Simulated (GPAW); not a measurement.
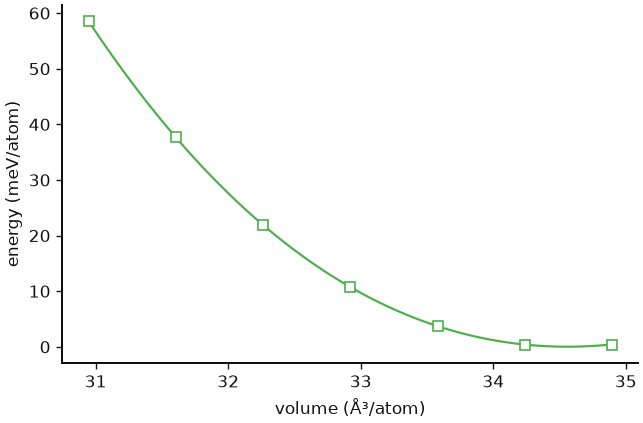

The plot gives the computed energy against volume.

Calculation (GPAW 26.7.0): PAW DFT in plane waves, on a grid or in atomic orbitals, no spin polarisation; energies at scaled volumes of the given cell, shape and fractions fixed, counted from the fit's minimum, third-order Birch-Murnaghan fit. Level: SCAN.

Question: For which of these solids was it computed?
A. GaSb, F-43m (No. 216)
B. CdTe, F-43m (No. 216)
C. BAs, F-43m (No. 216)

Answer: B, CdTe: energy from 0.38 meV/atom to 58.60 meV/atom, V0 34.56 Å³/atom, B0 40.5 GPa. The others give: GaSb, energy from 0.18 meV/atom to 17.47 meV/atom, V0 28.49 Å³/atom, B0 52.8 GPa; BAs, energy from −0.03 meV/atom to 25.90 meV/atom, V0 13.64 Å³/atom, B0 146 GPa.

For BAs, limits of the calculation: the fit and the printed pressures don't fully agree, or the minimum lies near the end of the range.

For CdTe, limits of the calculation: the fit and the printed pressures don't fully agree, or the minimum lies near the end of the range.

For GaSb, limits of the calculation: the fit and the printed pressures don't fully agree, or the minimum lies near the end of the range.

Time and hardware: 3 timed runs behind this (SCAN equation of state; inputs of 2 atoms) needed 4.6 to 6.5 min of wall time each, on one thread of Arm Neoverse V1. The hosts were shared with other jobs, which can slow a run.
